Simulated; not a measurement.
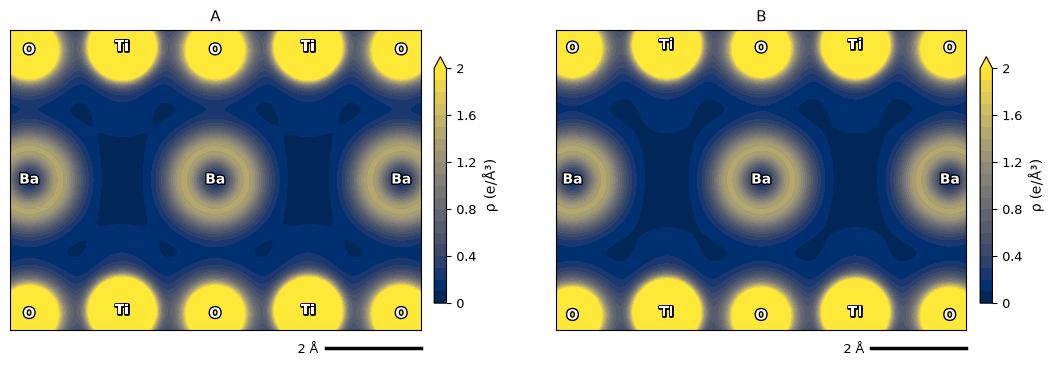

BaTiO$_{3}$. The valence pseudo-density of two cells that differ in size, on the (011) plane of each (indices in the axes of the calculation cell), at one length scale and on one colour scale; one has 12.1 and the other 12.6 Å³ an atom.

All numbers below come from Kohn-Sham DFT of a periodic cell, rPW86-PBE, built-in PAW.

The larger cell:

```
Ba Ti O
1.0
     3.97295    0.00000    0.00000
     0.00000    3.97295    0.00000
     0.00000    0.00000    3.99103
Ba Ti O
1 1 3
Direct
  0.00000 0.00000 0.00000
  0.50000 0.50000 0.49000
  0.00000 0.50000 0.51700
  0.50000 0.00000 0.51700
  0.50000 0.50000 0.01900
```

The smaller cell: a = 3.918 Å, b = 3.918 Å, c = 3.936 Å, α = 90.00°, β = 90.00°, γ = 90.00°.

### Which panel shows the smaller cell, and what does the compression change?

Panel A is the smaller cell, by 4 % in volume. From the larger cell to the smaller, one Ti–O contact goes from 1.99 to 1.96 Å, and the density at its midpoint from 0.64 to 0.69 e/Å³; Ba–O goes from 2.77 to 2.73 Å, and the density at its midpoint from 0.22 to 0.24 e/Å³; the pressure goes from 12 to 21 GPa; the Kohn–Sham gap goes from 2.0 eV to 2.1 eV.

Timing: of two timed runs behind this (rPW86-PBE single point; inputs of 5 atoms), the shorter took 2.8 s of wall time and the longer 3.2 s, on 2 threads of Intel Xeon Platinum 8581C (Emerald Rapids). The hosts were shared with other jobs. The program was a development build.
